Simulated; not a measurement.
```
Cu Ag O
1.0
     6.07560    0.00000    0.00000
     0.00000    2.80880    0.00000
    -1.81353    0.00000    5.58578
Cu Ag O
2 2 4
Direct
  0.00000 0.50000 0.50000
  0.50000 0.00000 0.50000
  0.00000 0.00000 0.00000
  0.50000 0.50000 0.00000
  0.14570 0.00000 0.69900
  0.64570 0.50000 0.69900
  0.35430 0.50000 0.30100
  0.85430 0.00000 0.30100
```

Space group C2/m; not relaxed (largest force 0.4 eV/Å); computed pressure about −4 GPa in this cell; computed without spin polarisation.

These are results of an electronic-structure code, DFT PBEsol, scalar-relativistic, plane waves, PAW, not measurements.

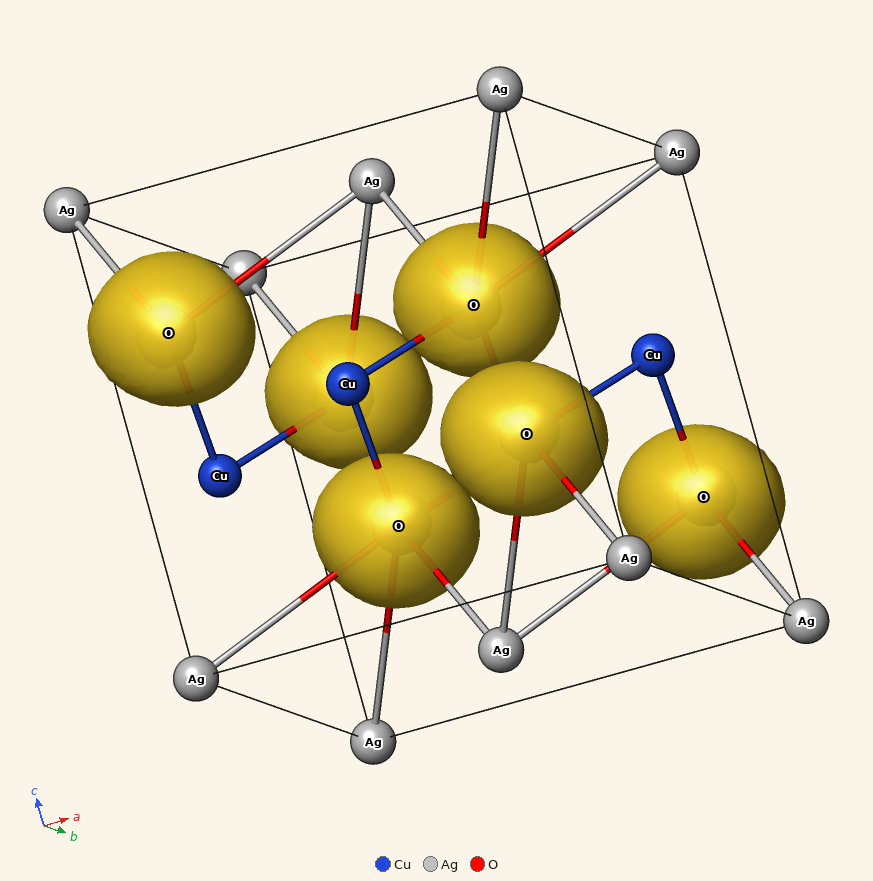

CuAgO2. Isosurface of the ELF at 0.65 (yellow), seen at an oblique angle. Core shells and regions of very low density are left out. Sticks mark near contacts.

In a PAW calculation such maps are meaningful between the atoms, not at the nuclei.

Question: What do the ELF domains correspond to?

Answer: The ELF exceeds this value in four regions wrapped around O (the valence shell of each), counted in one cell of 8 atoms. Regions shared between cells count once. Along the contacts the grid gives the following. Cu–O (1.87 Å): the ELF peaks at about 0.80 in the valence shell of O, 0.6 Å from its nucleus, and is about 0.25 at the midpoint; no localised pair shows between them. Ag–O (2.21 Å): the ELF peaks at about 0.85 in the valence shell of O, 0.6 Å from its nucleus, and drops to about 0.10 between the two atoms: no shared electron pair shows on this line.

Question: Metal or insulator at this level of theory?

Answer: It has no gap at the Fermi level in this calculation; for some compounds with open d or f shells that is a failure of the functional, or of the magnetic order tried, and not a property.

Run time: the PBEsol single point behind this (4 atoms in its input) needed 90 s (wall time) on one thread of Arm Neoverse N1, with a peak memory of 0.76 GiB. Launch command: `dft run input.yaml --threads 1 --pin off --max-ram 2560MiB --backend cpu --events-out ev --progress --plain --runs-dir out`. The host was shared, so the time is rough. The program was a development build.
